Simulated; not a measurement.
System: ZrGa₃.

Input file:

```
crystal:
  lattice:
    - [-1.9855, 1.9855, 4.3645]
    - [1.9855, -1.9855, 4.3645]
    - [1.9855, 1.9855, -4.3645]
  atoms:
    - { symbol: Zr, position: [0.0, 0.0, 0.0] }
    - { symbol: Ga, position: [0.25, 0.75, 0.5] }
    - { symbol: Ga, position: [0.75, 0.25, 0.5] }
    - { symbol: Ga, position: [0.5, 0.5, 0.0] }
hamiltonian:
  xc: r2scan
  pseudopotentials: { kind: paw_fr }
magnetization:
  noncollinear: true
  spin_orbit: true
kpoints:
  mp_grid: { grid: [9, 9, 9] }
  band_path:
    path:
      - [[0.0, 0.0, 0.0], [0.5, -0.5, 0.0], [0.5, -0.5, 0.1034762762], [0.3017381381, -0.3017381381, 0.3017381381], [0.0, 0.0, 0.0], [0.5, 0.5, -0.5], [0.6982618619, 0.3017381381, -0.3017381381], [0.5, 0.0, 0.0], [0.75, -0.25, -0.25], [0.8965237238, 0.1034762762, -0.5], [0.5, 0.5, -0.5]]
      - [[0.5, -0.5, 0.0], [0.75, -0.25, -0.25]]
    npoints: 14
scf:
  occupations: { method: fermi_dirac, width: 0.05 }
  n_extra_bands: 10
output:
  forces: true
  stress: true
  eigenvalues: true
  fatbands: false
  write_density: true
  write_potential: true
  elf: true
  volumetric_format: npy
```

Run with:

```sh
dft run input.yaml --threads 2 --pin off --max-ram 5632MiB --backend cpu --events-out ev --progress --plain --runs-dir out
```

Below, planes, directions and counts refer to the conventional cell (a = 3.97 Å, b = 3.97 Å, c = 8.73 Å, α = 90.00°, β = 90.00°, γ = 90.00°).

Space group I4/mmm.

Method: Kohn-Sham DFT of a periodic cell, r2SCAN, spin-orbit coupling, built-in PAW.

> Predict the valence pseudo-density and electron localisation function between the atoms.

Zr–Ga (2.95 Å): ρ is about 0.21 e/Å³ halfway; the ELF is about 0.30 at the midpoint (no localised pair shows between them).
Ga–Ga (2.95 Å): ρ is about 0.19 e/Å³ halfway; the ELF is about 0.40 at the midpoint.

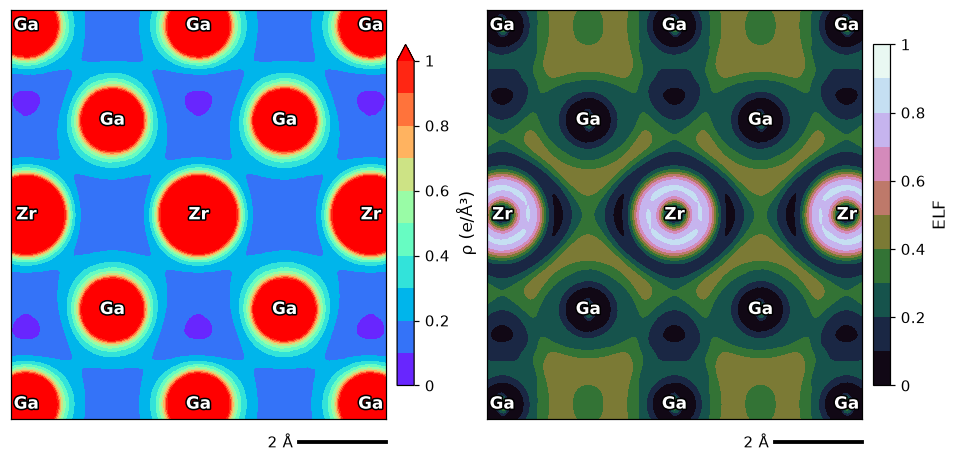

Computed valence pseudo-density and electron localisation function on the (100) plane of the conventional cell, in this order. 

In a PAW calculation such maps are meaningful between the atoms, not at the nuclei.

Run time: the r2SCAN band structure with spin-orbit coupling behind this (4 atoms in its input) took 4.2 min on 2 threads of Arm Neoverse V1, with a peak memory of 1.5 GiB. The host was shared, so the time is rough. The program was a development build.
